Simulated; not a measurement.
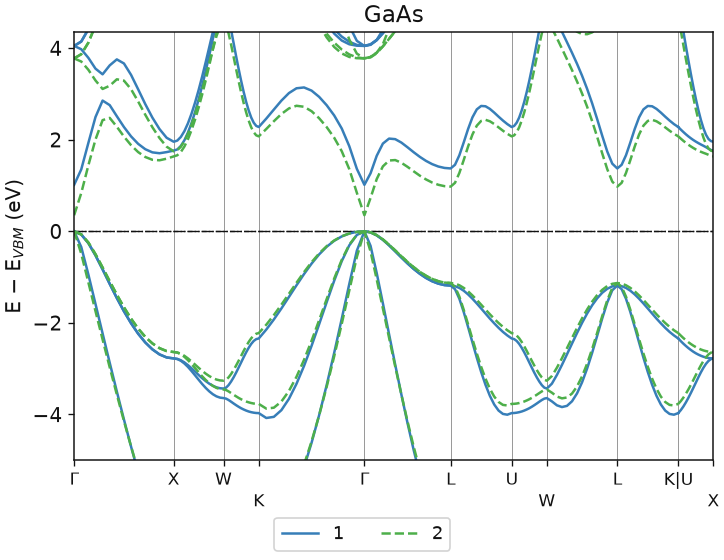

Band structures of zincblende GaAs, space group F-43m, 2 atoms in the primitive cell (cubic a = 5.654 Å), by two methods on the same cell. Each is counted from its own valence-band top.

**Which curve is which? The methods: r2SCAN, BLYP.**

1 is r2SCAN; 2 is BLYP. r2SCAN gives a gap of 1.02 eV along the path and BLYP gives a gap of 0.35 eV along the path.

Settings. r2SCAN: built-in PAW, no spin polarisation, no spin-orbit coupling, 8×8×8 k mesh, 500 eV cutoff, Fermi-Dirac smearing of 0.05 eV. BLYP: built-in PAW, no spin polarisation, no spin-orbit coupling, 8×8×8 k mesh, 420 eV cutoff, Fermi-Dirac smearing of 0.05 eV.

The cell is at 7 GPa in BLYP and 0 GPa in r2SCAN. Spin-orbit coupling is left out, which matters for As. The PAW data sets were made with another functional. LDA, GGA and most meta-GGA functionals understate gaps.

Wall times with 2 atoms in the input: BLYP band structure, 8.6 s; r2SCAN band structure, 19 s. They ran on 2 threads of Intel Xeon at 2.5 GHz (Skylake/Cascade Lake). Each time covers all that its run computed. The hosts were shared, so the times are rough. The program was a development build.
